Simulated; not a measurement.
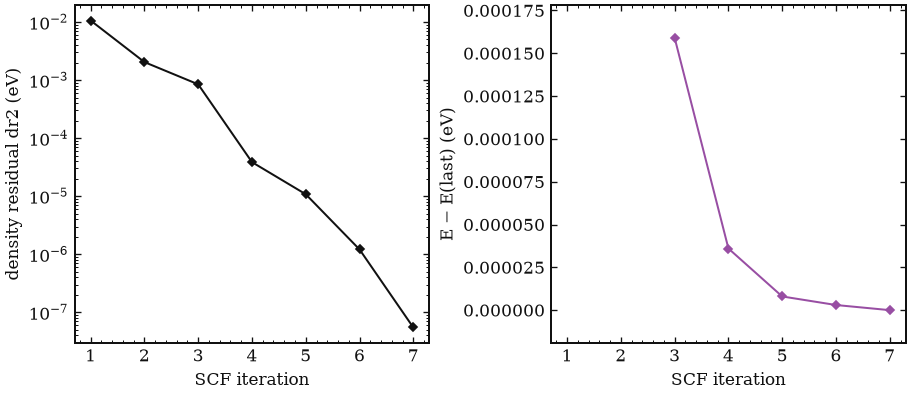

The plot shows the SCF iterations of a calculation: density residual dr2, Harris–Foulkes energy less its last value. The starting density is a sum of atomic densities corrected by a trained network. The first two energies lie far off the scale and aren't drawn.

WSe2 (3 atoms in the cell), run with an electronic-structure code.

```
crystal:
  lattice:
    - [3.2790123668, 0.0, 0.0]
    - [-1.6395061834, 2.839708009, 0.0]
    - [0.0, 0.0, 7.0056381402]
  atoms:
    - { symbol: W, position: [0.0, 0.0, 0.0] }
    - { symbol: Se, position: [0.3333333333, 0.6666666667, 0.2405567615] }
    - { symbol: Se, position: [0.3333333333, 0.6666666667, 0.7594432385] }
basis:
  ecutwfc: 420
kpoints:
  mp_grid: { grid: [12, 12, 4] }
hamiltonian:
  xc: pbe
  dispersion: d3bj
scf:
  occupations: { method: fixed }
  max_iter: 75
output:
  forces: true
  eigenvalues: true
  stress: true
```

Run as:
```bash
dft run input.yaml --threads 4 --pin off --max-ram 10240MiB --backend cpu --events-out ev --progress --plain --runs-dir out
```

**How did this run end?**

It converged, after 7 iterations. The residual falls at every step.

**Is anything amiss with this input?**

The input holds an odd setting (fixed occupations whatever the gap). The SCF closed; whether the result suffers isn't judged here.
